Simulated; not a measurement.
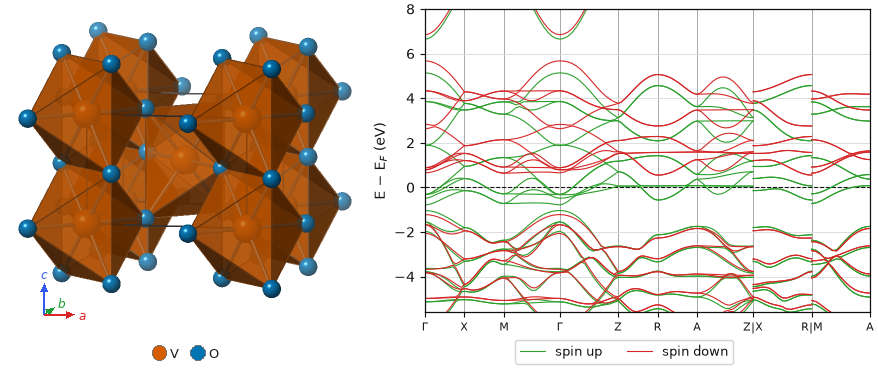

Band structure of rutile-type VO2, space group P4_2/mnm, 6 atoms in the cell (a = 4.507 Å, c = 3.044 Å (tetragonal axes)), beside the structure. Method: PBE, built-in PAW earlier set, collinear spin, ferromagnetic start, no spin-orbit coupling, 6×6×9 k mesh, 930 eV cutoff, Fermi-Dirac smearing of 0.05 eV. Energies are counted from the Fermi level.

A half-metal: spin-up bands cross the Fermi level, while the spin-down bands leave a gap of 1.77 eV along the path around it. The cell's moment is 2.0 μB, a whole number as a half-metal requires. At M the nearest levels lie 0.29 eV below and 0.64 eV above the Fermi level.

The run ends ferromagnetic, with 2.00 μB a cell. Semilocal functionals often make such compounds metallic where correlation or magnetic order opens a gap, which also shifts bond lengths. The magnetic state is the one that this start led to; another may lie lower. The cell is at −9 GPa in this functional. The cell is a database's computed one. Bands are joined in order of energy, so crossings between the computed points show as kinks or gaps.

Timing: the PBE band structure behind this (6 atoms in its input) needed 50 s of wall time on 2 threads of Arm Neoverse V1, with a peak memory of 1.1 GiB. The command was `dft run input.yaml --threads 2 --pin off --max-ram 5120MiB --backend cpu --events-out ev --progress --plain --runs-dir out`. The host was shared with other jobs. The program was a development build.
